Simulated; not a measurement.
System: Al₂Ru, space group Fddd (No. 70), 6 atoms in the cell.

```
Al Ru
1.0
     0.00000    4.02632    4.41770
     2.36907    0.00000    4.41770
     2.36907    4.02632    0.00000
Al Ru
4 2
Direct
  0.07901 0.42099 0.07901
  0.42099 0.07901 0.42099
  0.17099 0.82901 0.17099
  0.82901 0.17099 0.82901
  0.75000 0.75000 0.75000
  0.50000 0.50000 0.50000
```

Method: DFT r2SCAN, scalar-relativistic, plane waves, PAW, no spin polarisation, 10×10×10 k mesh, 500 eV cutoff, Gaussian smearing of 0.01 eV.

What does the calculation give for the electronic structure? The path is Γ–Y–T–Z–Γ–Σ0|U0–T|Y–C0|A0–Z.

A semiconductor. The gap along this path is 0.16 eV and indirect, from the valence-band top at Γ to the conduction-band bottom between Γ and Σ0; the smallest direct gap is 1.39 eV, between U0 and T. The top valence level at Γ is a single band, not degenerate (spin aside). The top valence band spans 1.6 eV and the lowest conduction band 2.1 eV. The direct gaps are 3.67 eV at Z, 1.68 eV at T and 3.31 eV at Y.

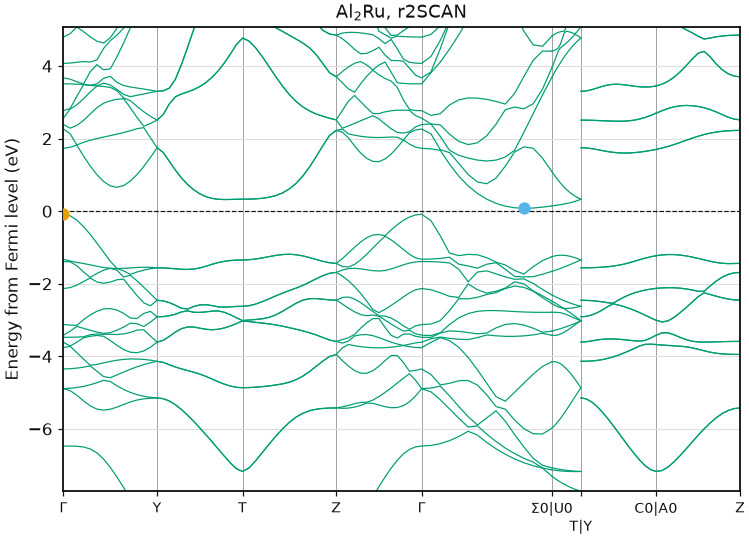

Band structure. Energies are counted from the Fermi level.

Timing: the r2SCAN single point behind this (6 atoms in its input) took 4.3 min on one thread of Intel Xeon at 2.7 GHz, with a peak memory of 1.5 GiB. Launch command: `dft run input.yaml --threads 1 --pin off --max-ram 2560MiB --backend cpu --events-out ev --progress --plain --runs-dir out`. The host was shared, and the program was a development build.
